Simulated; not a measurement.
## Energy of CoPd along an even scaling of the cell

System: CoPd (2 atoms in the cell).
Method: Kohn-Sham DFT of a periodic cell, LDA, built-in PAW, spin-polarised.

The 5 runs differ only in the geometry, by an even scaling of the cell at fixed fractional positions. The structure derives from a Materials Project entry.

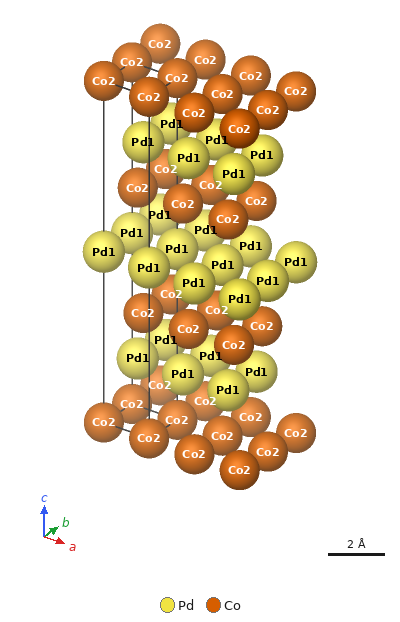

Figure 1. The structure of run 3 (spheres-only view of the cell 3 times as large as that of the calculation, set on its symmetry axes, repeated 3 × 2 × 1, seen slightly off an axis; atoms are numbered from 1 in the order of the input). An atom can appear more than once, as a periodic image.

**Input of run 3**
```yaml
crystal:
  lattice:
    - [1.3459330638, 0.7770748167, 4.2939193827]
    - [-1.3459330638, 0.7770748167, 4.2939193827]
    - [0.0, -1.5541496334, 4.2939193827]
  atoms:
    - { symbol: Pd, position: [0.5, 0.5, 0.5] }
    - { symbol: Co, position: [0.0, 0.0, 0.0], spin: 2.0 }
hamiltonian:
  xc: lda
  pseudopotentials: { kind: paw }
magnetization:
  spin_polarized: true
kpoints:
  mp_grid: { grid: [11, 11, 11] }
scf:
  occupations: { method: fermi_dirac, width: 0.05 }
output:
  forces: true
  stress: true
  eigenvalues: true
  write_density: true
  write_potential: true
  elf: true
  volumetric_format: npy
```

Command:
```bash
dft run input.yaml --threads 2 --pin off --max-ram 5632MiB --backend cpu --events-out ev --progress --plain --runs-dir out
```

Lattice vectors (Å) and fractional positions of run 3:
```
   1.345933    0.777075    4.293919
  -1.345933    0.777075    4.293919
   0.000000   -1.554150    4.293919
Pd  0.500000  0.500000  0.500000
Co  0.000000  0.000000  0.000000
```

Run 4 differs from it as follows:
```diff
-    - [1.3459330638, 0.7770748167, 4.2939193827]
-    - [-1.3459330638, 0.7770748167, 4.2939193827]
-    - [0.0, -1.5541496334, 4.2939193827]
+    - [1.3548467876, 0.7822211575, 4.3223567636]
+    - [-1.3548467876, 0.7822211575, 4.3223567636]
+    - [0.0, -1.564442315, 4.3223567636]
```

**Results, with one run withheld**

```csv
run,volume per atom (Å³),"free energy per atom, from the lowest run given (meV)",pressure (GPa)
1,12.934,0.00,−9.33
2,13.203,18.84,−13.00
3,13.473,43.46,−16.21
4,13.742,?,?
5,14.012,107.25,−21.47
```

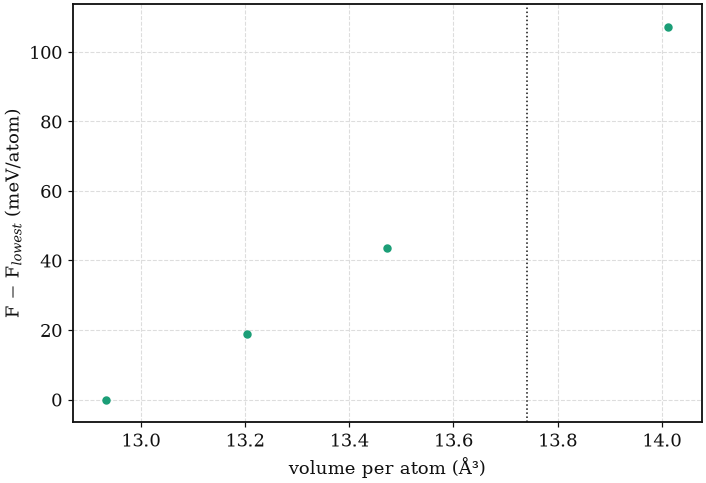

Figure 2. Free energy per atom of the runs given; the dotted line marks run 4.

Fit the runs given and predict run 4.

A quadratic polynomial in V^(−2/3) (the Birch–Murnaghan form), fitted to the 4 runs given, misses them by at most 0.02 meV per atom. With x = V^(−2/3) − 0.17729 Å⁻², it reads F = 35.887 − 10812 x + 5.3848e+05 x² (meV per atom). At run 4 it gives 73.01 meV per atom, and the run itself gives 73.15. The slope of the fit gives a pressure −dF/dV of −19.01 GPa there, and the run prints −19.02 GPa. The fit has no minimum inside this range.

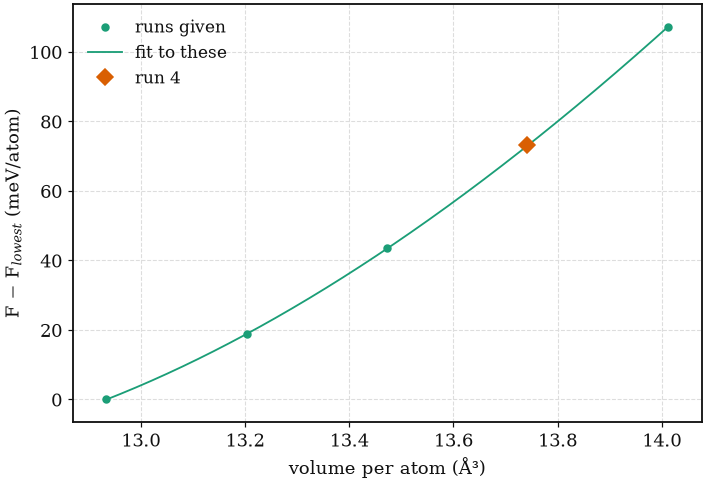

Figure 3. The fit and the withheld run.

**Output, shortened to warnings, some set-up lines, iterations and results (run 4)**
```
Basis set: ecut = 420 eV, 537 PW (Γ), FFT grids on a1−a2, a2, −a2+a3
Symmetry: 12 space group operations
k-points: 146 of 1331
Initial density: superposition of atomic densities (chi_scale 0.1, normalization cell)
[...]
SCF iter   1: F=—  HF=-11908.798620 eV  |F-HF|=—  |Δ(HF+E_count)|=         —  Δρ=1.83e-1 (↑1.21e-1 ↓1.83e-1)  dr2=3.64e1  dr2_m=1.17e0  M=1.224 μB ∫|m|=1.264 μB  β_m=0.30  …
SCF iter   2: F=—  HF=-11907.465416 eV  |F-HF|=—  |Δ(HF+E_count)|=    1.33e0  Δρ=6.54e-2 (↑3.52e-2 ↓6.54e-2)  dr2=4.82e0  dr2_m=9.57e-2  M=1.960 μB ∫|m|=2.032 μB  β_m=0.34  …
SCF iter   3: F=—  HF=-11907.019648 eV  |F-HF|=—  |Δ(HF+E_count)|=   4.46e-1  Δρ=5.26e-2 (↑4.11e-2 ↓5.26e-2)  dr2=6.40e-1  dr2_m=3.56e-1  M=2.175 μB ∫|m|=2.284 μB  β_m=0.38  …
SCF iter   4: F=—  HF=-11907.015385 eV  |F-HF|=—  |Δ(HF+E_count)|=   4.26e-3  Δρ=5.42e-2 (↑1.81e-2 ↓5.42e-2)  dr2=6.78e-1  dr2_m=2.16e-1  M=2.196 μB ∫|m|=2.320 μB  β_m=0.35  …
SCF iter   5: F=—  HF=-11906.907384 eV  |F-HF|=—  |Δ(HF+E_count)|=   1.08e-1  Δρ=1.89e-2 (↑1.41e-2 ↓1.89e-2)  dr2=1.92e-2  dr2_m=6.54e-2  M=2.185 μB ∫|m|=2.313 μB  β_m=0.57  …
[... 6 lines ...]
SCF iter  12: F=—  HF=-11906.920487 eV  |F-HF|=—  |Δ(HF+E_count)|=   1.44e-6  Δρ=4.18e-5 (↑1.31e-5 ↓4.18e-5)  dr2=7.40e-7  dr2_m=1.14e-7  M=2.175 μB ∫|m|=2.331 μB  β_m=0.43  …
SCF iter  13: F=—  HF=-11906.920488 eV  |F-HF|=—  |Δ(HF+E_count)|=   7.45e-8  Δρ=1.94e-5 (↑1.06e-5 ↓1.94e-5)  dr2=1.71e-7  dr2_m=2.43e-8  M=2.175 μB ∫|m|=2.331 μB  β_m=0.60  …
SCF iter  14: F=—  HF=-11906.920488 eV  |F-HF|=—  |Δ(HF+E_count)|=   5.14e-8  Δρ=3.07e-6 (↑1.86e-6 ↓3.07e-6)  dr2=1.45e-9  dr2_m=1.20e-9  M=2.175 μB ∫|m|=2.331 μB  β_m=0.71  …
SCF iter  15: F=-11906.920488 eV  HF=-11906.920488 eV  |F-HF|=1.87e-10  |Δ(HF+E_count)|=   1.52e-9  Δρ=9.12e-7 (↑3.27e-7 ↓9.12e-7)  dr2=2.30e-10  dr2_m=8.75e-11  M=2.175 μB …
SCF 1 converged in 15 iterations: F = -11906.920488 eV  dr2 = 2.30e-10
SCF converged after 15 iterations
Magnetization: 2.1746 μB (18.5873 up, 16.4127 down)
Absolute magnetization: 2.3308 μB (∫|ρ↑−ρ↓|, with the PAW one-centre terms)
Spin contamination: 0.0522 ħ² per cell (⟨S²⟩ above its minimum at these occupations)
Per-site moments (μB) at R_I (Å): [(0.2994479895955133, 1.1005459611893942), (1.9455326543593665, 1.1005459611893942)]
Free energy (F): -11906.920488 eV
Harris-Foulkes:  -11906.920488 eV  (|F-HF|=1.87e-10)
Internal energy: -11906.902705 eV  (E = F + TS)
E sigma→0 (E₀):  -11906.911596 eV
Entropy (-TS):   -0.017782 eV (-8.891 meV/atom)
Fermi energy:    17.624216 eV
--- Per-component energies (eV) ---
  E_band       = -438.865438
  E_kinetic    = 961.784593
  E_local      = -4822.253663  (includes V_loc(G=0)·N_el)
  E_nonlocal   = 684.248308
  E_hartree    = 1985.735897
  E_xc         = -323.232082
  E_vxc        = -413.234500  (∫ρ·V_xc dr)
  E_paw        = -5075.371224  (= ΣΔE_a)
  E_vpaw       = -820.881768  (= ΣTr[D̂ρ^β])
  E_aug_tail   = 0.000245  (compensation charges beyond the density's cutoff)
  E_ewald      = -5318.913762
  E_core_change = 1.098984  (= ΣΔE_core)
  E_smearing   = -0.017782  (= −TS)
  E_closure    = 0.000000  (closes the sum)
  Σ components = -11906.920488   (vs F -11906.920488, Δ=0.00e0)
--- Forces (eV/Å), atoms counted from 1 ---
  atom   1  Pd     0.00000000     0.00000000     0.00000000
  atom   2  Co     0.00000000     0.00000000    -0.00000000
  max |Σ_I F_I| component: 2.52e-29 eV/Å
--- Stress (GPa, compression-positive) ---
      -19.275802      -0.000000      -0.000000
       -0.000000     -19.275802       0.000000
       -0.000000       0.000000     -18.512401
  P = ⅓ Tr σ = -19.0213 GPa (-190.213 kbar)
```
